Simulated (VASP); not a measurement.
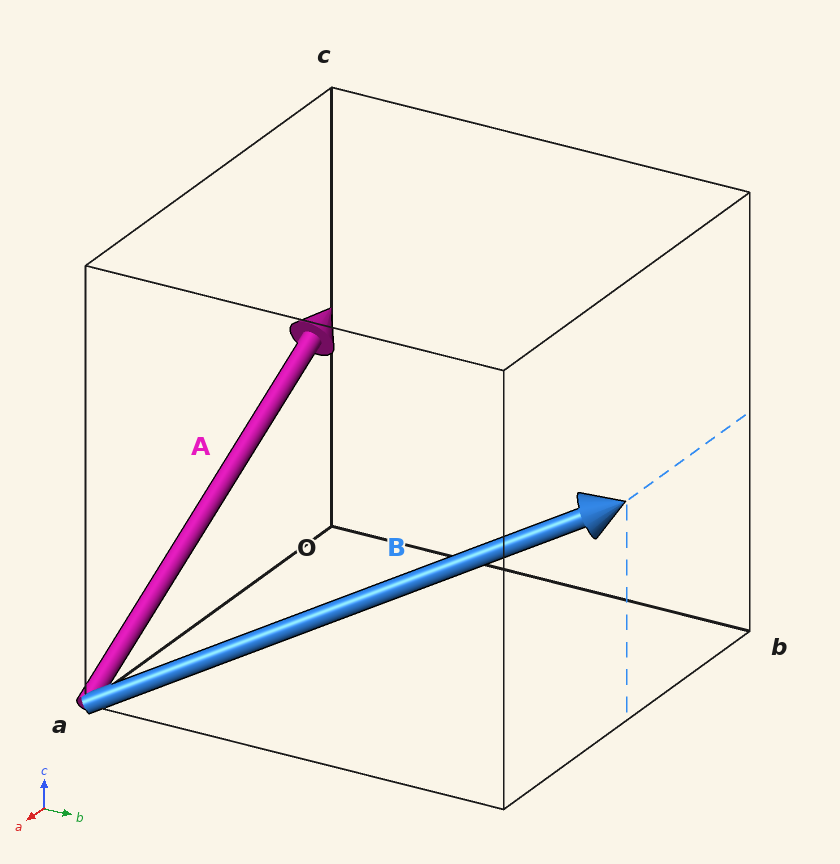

Each arrow starts at a corner of the unit cell and ends on its surface; where a tip isn't a corner, dashed lines run from it parallel to the axes. Crystal: CsCaF₃, a cell listed in the Materials Project, as set up for an electronic-structure calculation. The drawing is computed from the coordinates (standard cell, symmetry found to 0.002 Å).

a = 4.521 Å, b = 4.521 Å, c = 4.521 Å, α = 90.00°, β = 90.00°, γ = 90.00°.

Q: Index the directions.

A: Arrow A runs from (1, 0, 0) to (0, 0, 1/2), so [−2 0 1]; Arrow B runs from (1, 0, 0) to (1/2, 1, 1/2), so [−1 2 1].

Q: How long is the vector ua + vb + wc in each case, and what angles do the directions make?

A: A 10.108 Å; B 11.073 Å. A–B: 56.8°.

Q: In Pm-3m, No. 221, how many directions are equivalent to A (Laue class m-3m, both senses counted)?

A: 24.

The PBE single point behind this (5 atoms in its input) needed 39 s of wall time on one MPI rank of Intel Xeon Platinum 8488C (Sapphire Rapids). The command was `mpirun -np 1 vasp_std > vasp.out`. The host was shared with other jobs, which can slow a run.
